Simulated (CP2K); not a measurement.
Geometry relaxation of WSe$_{2}$ (part 2 of 4)

The same run, continued: WSe$_{2}$ (3 atoms in the cell); DFT, PBE, Gaussian and plane waves, basis SZV-MOLOPT-SR-GTH, GTH potentials (CP2K 2026.2); 5×5×5 k-mesh. The structure derives from a Materials Project entry. The geometry comes from this level: r2scan-rvv10.

Geometry of the input (Å; fractional positions):
```
3.2972  0.0000  0.0000
-1.6486  2.8555  0.0000
0.0000  0.0000  7.1843
W  0.0000  -0.0000  -0.0000
Se 0.3333  0.6667  0.2319
Se 0.3333  0.6667  0.7681
```

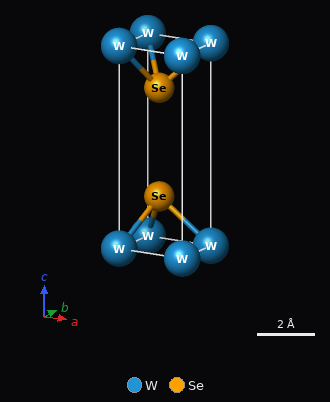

*The structure as given in the input (ball-and-stick view of the cell of the calculation, seen slightly off an axis).*

The program's output, continued
```
 FORCES| Atomic forces [hartree/bohr]
 FORCES|   Atom     x               y               z               |f|
 FORCES|      1 -5.33598711E-04  3.10148273E-04  6.23352602E-09   6.17186792E-04
 FORCES|      2  2.66827002E-04 -1.55080141E-04  2.15736731E-02   2.15758804E-02
 FORCES|      3  2.66826855E-04 -1.55100083E-04 -2.15736793E-02   2.15758868E-02
 FORCES| Sum     5.51458328E-08 -3.19502110E-08  4.91450283E-12
 FORCES| Total atomic force                                       6.37328713E-08

 STRESS| Analytical stress tensor [bar]
 STRESS|                        x                   y                   z
 STRESS|      x        9.92715819847E+04  -2.24756122963E+03   1.62622031605E-04
 STRESS|      y       -2.24756122963E+03   9.66853312026E+04   4.32916613992E-02
 STRESS|      z        1.62622031605E-04   4.32916613992E-02   1.00078766726E+05
 STRESS| 1/3 Trace                                             9.86785599711E+04
 STRESS| Determinant                                           9.60061038647E+14

 STRESS| Eigenvectors and eigenvalues of the analytical stress tensor [bar]
 STRESS|                        1                   2                   3
 STRESS| Eigenvalues   9.53854458418E+04   1.00078766725E+05   1.00571467346E+05
 STRESS|      x           0.500651324544      0.000041839095      0.865649033663
 STRESS|      y           0.865649034637     -0.000014953656     -0.500651324385
 STRESS|      z          -0.000008002181      0.999999999013     -0.000043704540

 SPGR STRESS| Symmetrized stress tensor [GPa]
 SPGR STRESS|                        x                   y                   z
 SPGR STRESS|      x        9.78231698480E+00   2.87052158077E-02  -1.01250973347E-22
 SPGR STRESS|      y        2.87052158077E-02   9.81535096241E+00   3.56330416572E-44
 SPGR STRESS|      z       -1.01250973347E-22   3.56330416572E-44   1.00078766726E+01
 SPGR STRESS| 1/3 Trace                                             9.86851487327E+00
 SPGR STRESS| Determinant                                           9.60916791412E+02

 SPGR STRESS| Eigenvectors and eigenvalues of the symmetrized stress tensor [GPa]
 SPGR STRESS|                        1                   2                   3
 SPGR STRESS| Eigenvalues   9.76571599761E+00   9.83195194959E+00   1.00078766726E+01
 SPGR STRESS|      x           0.865659237518      0.500633682946     -0.000000000000
 SPGR STRESS|      y          -0.500633682946      0.865659237518     -0.000000000000
 SPGR STRESS|      z           0.000000000000      0.000000000000      1.000000000000

 OPT| **************************************************************************
 OPT| Step number                                                              1
 OPT| Optimization method                                                   BFGS
 OPT| Total energy [hartree]                                      -87.0037529928
 OPT| Internal pressure [bar]                                   98685.1487326618
 OPT| Effective energy change [hartree]                            -0.0039777415
 OPT| Predicted energy change [hartree]                            -0.0023060639
 OPT| Scaling factor                                                0.0000000000
 OPT| Step size                                                     0.0366921955
 OPT| Trust radius                                                  0.4724315332
 OPT| Decrease in energy                                                     YES
 OPT| Used time [s]                                                        3.700
 OPT|
 OPT| Maximum step size                                             0.0366921955
 OPT| Convergence limit for maximum step size                       0.0030000000
 OPT| Maximum step size is converged                                          NO
 OPT|
 OPT| RMS step size                                                 0.0175349705
 OPT| Convergence limit for RMS step size                           0.0015000000
 OPT| RMS step size is converged                                              NO
 OPT|
 OPT| Maximum gradient                                              0.0283985671
 OPT| Convergence limit for maximum gradient                        0.0003000000
 OPT| Maximum gradient is converged                                           NO
 OPT|
 OPT| RMS gradient                                                  0.0128424890
 OPT| Convergence limit for RMS gradient                            0.0003000000
 OPT| RMS gradient is converged                                               NO
 OPT|
 OPT| Pressure deviation [bar]                                  98685.1487326618
 OPT| Pressure tolerance [bar]                                    300.0000000000
 OPT| Pressure is converged                                                   NO
 OPT| **************************************************************************
 OPT| Estimated peak process memory after this step [MiB]                    210

 --------------------------
 OPTIMIZATION STEP:      2
 --------------------------

 CELL| Volume [angstrom^3]:                                            71.129892
 CELL| Vector a [angstrom]:       3.363     0.000     0.000   |a| =     3.362880
 CELL| Vector b [angstrom]:      -1.648     2.931     0.000   |b| =     3.363014
 CELL| Vector c [angstrom]:      -0.000     0.000     7.216   |c| =     7.215742
 CELL| Angle (b,c), alpha [degree]:                                    90.000000
 CELL| Angle (a,c), beta  [degree]:                                    90.000000
 CELL| Angle (a,b), gamma [degree]:                                   119.351648
 CELL| Numerically orthorhombic:                                              NO
 CELL| Periodicity                                                           XYZ

 Extrapolation method: initial_guess

 Number of electrons:                                                         26
 Number of occupied orbitals:                                                 13
 Number of molecular orbitals:                                                18

 Number of orbital functions:                                                 18
 Number of independent orbital functions:                                     18

 SCF WAVEFUNCTION OPTIMIZATION

  ------------------------------------------------------------------------------
     1 Broy./Diag. 0.30E+00    0.2     1.51108652       -87.3524196974 -8.74E+01
     2 Broy./Diag. 0.30E+00    0.3     0.11927182       -87.1795576302  1.73E-01
     3 Broy./Diag. 0.30E+00    0.3     0.01835118       -86.8727398528  3.07E-01
     4 Broy./Diag. 0.30E+00    0.3     0.02890653       -87.0306510487 -1.58E-01
     5 Broy./Diag. 0.30E+00    0.3     0.00438536       -86.9997723972  3.09E-02
     6 Broy./Diag. 0.30E+00    0.3     0.00357234       -87.0226604916 -2.29E-02
     7 Broy./Diag. 0.30E+00    0.3     0.00041907       -87.0120432982  1.06E-02
     8 Broy./Diag. 0.30E+00    0.3     0.00052131       -87.0100765110  1.97E-03
     9 Broy./Diag. 0.30E+00    0.3     0.00002400       -87.0095282059  5.48E-04
    10 Broy./Diag. 0.30E+00    0.3     0.00005405       -87.0090446785  4.84E-04
    11 Broy./Diag. 0.30E+00    0.3     0.00001562       -87.0088724358  1.72E-04
    12 Broy./Diag. 0.30E+00    0.3     0.00000247       -87.0088638841  8.55E-06
    13 Broy./Diag. 0.30E+00    0.3     0.00000475       -87.0088279182  3.60E-05
    14 Broy./Diag. 0.30E+00    0.3     0.00000049       -87.0088317997 -3.88E-06

  *** SCF run converged in    14 steps ***

  Electronic density on regular grids:        -25.9999999976        0.0000000024
  Core density on regular grids:               25.9999999965       -0.0000000035
  Total charge density on r-space grids:       -0.0000000011
  Total charge density g-space grids:          -0.0000000011

  Overlap energy of the core charge distribution:               0.00000000336898
  Self energy of the core charge distribution:               -142.21510853262618
  Core Hamiltonian energy:                                     32.12066944478862
  Hartree energy:                                              35.08250097206682
  Exchange-correlation energy:                                -11.99689368729496
  Electronic entropic energy:                                  -0.00000000000000
  Fermi energy:                                                 0.26319031777752

  Total energy:                                               -87.00883179969671
  Total energy (extrapolated to T->0):                        -87.00883179969671

 ENERGY| Total FORCE_EVAL ( QS ) energy [hartree]            -87.008836932576926

 FORCES| Atomic forces [hartree/bohr]
 FORCES|   Atom     x               y               z               |f|
 FORCES|      1 -1.40206626E-03  8.27876411E-04 -1.36335151E-08   1.62824112E-03
 FORCES|      2  7.01018821E-04 -4.13942483E-04 -1.70463499E-03   1.88906226E-03
 FORCES|      3  7.01078160E-04 -4.13951730E-04  1.70464863E-03   1.88909861E-03
 FORCES| Sum     3.07219225E-08 -1.78016232E-08  1.42087904E-12
 FORCES| Total atomic force                                       3.55068206E-08

 STRESS| Analytical stress tensor [bar]
 STRESS|                        x                   y                   z
 STRESS|      x        3.24711690750E+04  -7.42737988599E+03  -1.12286254188E-01
 STRESS|      y       -7.42737988599E+03   2.40422587519E+04   1.52153621026E-02
 STRESS|      z       -1.12286254188E-01   1.52153621026E-02   8.40379875791E+03
 STRESS| 1/3 Trace                                             2.16390755283E+04
 STRESS| Determinant                                           6.09707597884E+12

 STRESS| Eigenvectors and eigenvalues of the analytical stress tensor [bar]
 STRESS|                        1                   2                   3
 STRESS| Eigenvalues   8.40379875736E+03   1.97169478583E+04   3.67964799691E+04
 STRESS|      x           0.000005114942      0.503234816076      0.864149709173
 STRESS|      y           0.000001456362      0.864149709179     -0.503234816088
 STRESS|      z           0.999999999986     -0.000003832532     -0.000003687184

 SPGR STRESS| Symmetrized stress tensor [GPa]
 SPGR STRESS|                        x                   y                   z
 SPGR STRESS|      x        2.81904869203E+00   3.21438936634E-02  -9.51958230921E-20
 SPGR STRESS|      y        3.21438936634E-02   2.85550020897E+00   2.75053035026E-20
 SPGR STRESS|      z       -9.51958230921E-20   2.75053035026E-20   8.40379875791E-01
 SPGR STRESS| 1/3 Trace                                             2.17164292560E+00
 SPGR STRESS| Determinant                                           6.76401668481E+00

 SPGR STRESS| Eigenvectors and eigenvalues of the symmetrized stress tensor [GPa]
 SPGR STRESS|                        1                   2                   3
 SPGR STRESS| Eigenvalues   8.40379875791E-01   2.80032302060E+00   2.87422588040E+00
 SPGR STRESS|      x           0.000000000000      0.864070465787      0.503370867408
 SPGR STRESS|      y          -0.000000000000     -0.503370867408      0.864070465787
 SPGR STRESS|      z           1.000000000000     -0.000000000000     -0.000000000000

 OPT| **************************************************************************
 OPT| Step number                                                              2
 OPT| Optimization method                                                   BFGS
 OPT| Total energy [hartree]                                      -87.0088369326
 OPT| Internal pressure [bar]                                   21716.4292559561
 OPT| Effective energy change [hartree]                            -0.0050839398
 OPT| Predicted energy change [hartree]                            -0.0046456085
 OPT| Scaling factor                                                0.0000000000
 OPT| Step size                                                     0.1065986180
 OPT| Trust radius                                                  0.4724315332
 OPT| Decrease in energy                                                     YES
 OPT| Used time [s]                                                        4.127
 OPT|
 OPT| Maximum step size                                             0.1065986180
 OPT| Convergence limit for maximum step size                       0.0030000000
 OPT| Maximum step size is converged                                          NO
 OPT|
 OPT| RMS step size                                                 0.0482316620
 OPT| Convergence limit for RMS step size                           0.0015000000
 OPT| RMS step size is converged                                              NO
 OPT|
 OPT| Maximum gradient                                              0.0084103636
 OPT| Convergence limit for maximum gradient
[...]
T| **************************************************************************
 OPT| Estimated peak process memory after this step [MiB]                    225

 --------------------------
 OPTIMIZATION STEP:     21
 --------------------------

 CELL| Volume [angstrom^3]:                                            80.803766
 CELL| Vector a [angstrom]:       3.407     0.000     0.000   |a| =     3.407056
 CELL| Vector b [angstrom]:      -1.649     2.982     0.000   |b| =     3.407815
 CELL| Vector c [angstrom]:       0.000     0.000     7.952   |c| =     7.952407
 CELL| Angle (b,c), alpha [degree]:                                    90.000000
 CELL| Angle (a,c), beta  [degree]:                                    90.000000
 CELL| Angle (a,b), gamma [degree]:                                   118.938412
 CELL| Numerically orthorhombic:                                              NO
 CELL| Periodicity                                                           XYZ

 Extrapolation method: initial_guess

 Number of electrons:                                                         26
 Number of occupied orbitals:                                                 13
 Number of molecular orbitals:                                                18

 Number of orbital functions:                                                 18
 Number of independent orbital functions:                                     18

 SCF WAVEFUNCTION OPTIMIZATION

  ------------------------------------------------------------------------------
     1 Broy./Diag. 0.30E+00    0.2     1.52196165       -87.3119079231 -8.73E+01
     2 Broy./Diag. 0.30E+00    0.2     0.12750977       -87.2336819731  7.82E-02
     3 Broy./Diag. 0.30E+00    0.2     0.01741010       -86.8993250293  3.34E-01
     4 Broy./Diag. 0.30E+00    0.2     0.02904643       -87.0427916717 -1.43E-01
     5 Broy./Diag. 0.30E+00    0.2     0.00564745       -87.0098547980  3.29E-02
     6 Broy./Diag. 0.30E+00    0.2     0.00571769       -87.0328706779 -2.30E-02
     7 Broy./Diag. 0.30E+00    0.2     0.00087267       -87.0156559461  1.72E-02
     8 Broy./Diag. 0.30E+00    0.2     0.00083456       -87.0123213927  3.33E-03
     9 Broy./Diag. 0.30E+00    0.2     0.00004952       -87.0112340279  1.09E-03
    10 Broy./Diag. 0.30E+00    0.2     0.00008241       -87.0104980997  7.36E-04
    11 Broy./Diag. 0.30E+00    0.2     0.00003789       -87.0101510230  3.47E-04
    12 Broy./Diag. 0.30E+00    0.2     0.00000486       -87.0101481870  2.84E-06
    13 Broy./Diag. 0.30E+00    0.2     0.00000603       -87.0101103508  3.78E-05
    14 Broy./Diag. 0.30E+00    0.2     0.00000049       -87.0101218448 -1.15E-05

  *** SCF run converged in    14 steps ***

  Electronic density on regular grids:        -25.9999999985        0.0000000015
  Core density on regular grids:               25.9999999965       -0.0000000035
  Total charge density on r-space grids:       -0.0000000020
  Total charge density g-space grids:          -0.0000000020

  Overlap energy of the core charge distribution:               0.00000000282699
  Self energy of the core charge distribution:               -142.21510853262618
  Core Hamiltonian energy:                                     32.04476035106154
  Hartree energy:                                              35.13183735107654
  Exchange-correlation energy:                                -11.97161101714158
  Electronic entropic energy:                                  -0.00000000000036
  Fermi energy:                                                 0.21630343402139

  Total energy:                                               -87.01012184480304
  Total energy (extrapolated to T->0):                        -87.01012184480285

 ENERGY| Total FORCE_EVAL ( QS ) energy [hartree]            -87.010129871558078

 FORCES| Atomic forces [hartree/bohr]
 FORCES|   Atom     x               y               z               |f|
 FORCES|      1 -2.16272437E-03  1.30865058E-03 -1.97553454E-08   2.52783367E-03
 FORCES|      2  1.08136463E-03 -6.54312727E-04  2.38976100E-06   1.26391468E-03
 FORCES|      3  1.08131201E-03 -6.54307264E-04 -2.37000598E-06   1.26386679E-03
 FORCES| Sum    -4.77356619E-08  3.05871892E-08 -3.24050467E-13
 FORCES| Total atomic force                                       5.66945285E-08

 STRESS| Analytical stress tensor [bar]
 STRESS|                        x                   y                   z
 STRESS|      x        5.30129873810E+03  -9.67709904546E+03   9.63245033678E-02
 STRESS|      y       -9.67709904546E+03  -5.72502695748E+03  -8.83765940130E-03
 STRESS|      z        9.63245033678E-02  -8.83765940130E-03   1.89142599071E+01
 STRESS| 1/3 Trace                                            -1.34937986493E+02
 STRESS| Determinant                                          -2.34529863277E+09

 STRESS| Eigenvectors and eigenvalues of the analytical stress tensor [bar]
 STRESS|                        1                   2                   3
 STRESS| Eigenvalues  -1.13492430888E+04   1.89142593477E+01   1.09255148700E+04
 STRESS|      x           0.502486622333     -0.000005152155      0.864584983879
 STRESS|      y           0.864584983887      0.000007141483     -0.502486622295
 STRESS|      z          -0.000003585530      0.999999999961      0.000008042976

 SPGR STRESS| Symmetrized stress tensor [GPa]
 SPGR STRESS|                        x                   y                   z
 SPGR STRESS|      x        2.48908415280E-03   4.65316400599E-05   1.40836726467E-20
 SPGR STRESS|      y        4.65316400599E-05   2.54201744966E-03   3.26070936684E-20
 SPGR STRESS|      z        1.40836726467E-20   3.26070936684E-20   1.89142599071E-03
 SPGR STRESS| 1/3 Trace                                             2.30750919772E-03
 SPGR STRESS| Determinant                                           1.19635155727E-08

 SPGR STRESS| Eigenvectors and eigenvalues of the symmetrized stress tensor [GPa]
 SPGR STRESS|                        1                   2                   3
 SPGR STRESS| Eigenvalues   1.89142599071E-03   2.46201878272E-03   2.56908281974E-03
 SPGR STRESS|      x          -0.000000000000      0.864409572309      0.502788316592
 SPGR STRESS|      y          -0.000000000000     -0.502788316592      0.864409572309
 SPGR STRESS|      z           1.000000000000     -0.000000000000      0.000000000000
```

Time and hardware: the PBE relaxation behind this (3 atoms in its input) took 98 s on 2 threads of Arm Neoverse V1. Command: `cp2k.psmp -i run.inp`. The host was shared, so the time is rough.
